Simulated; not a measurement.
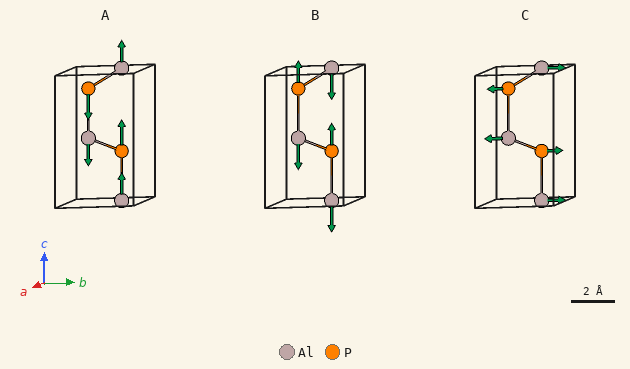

Modes of solid AlP relaxed at 8 GPa, space group P6₃mc (No. 186), at the zone centre (one member of each degenerate set). The green arrows are the displacements of the atoms (eigenvector over the root of the mass), of arbitrary overall length and sign. A ball-and-stick model of the cell of the calculation, seen slightly off an axis.

Computed with DFT PBE, scalar-relativistic, plane waves, PAW.

Frequencies are those without the non-analytic (LO–TO) term.

Give the symmetry species and the selection rules of each.

A is B₁, silent by symmetry (neither infrared- nor Raman-active) (344 cm⁻¹). B is A₁, infrared- and Raman-active by symmetry (464 cm⁻¹). C is E₂, Raman-active by symmetry (459 cm⁻¹).

Cost: the PBE phonon run behind this needed 3.8 min of wall time on one thread of Arm Neoverse V1, with a peak memory of 1.1 GiB. The host was shared, and the program was a development build.
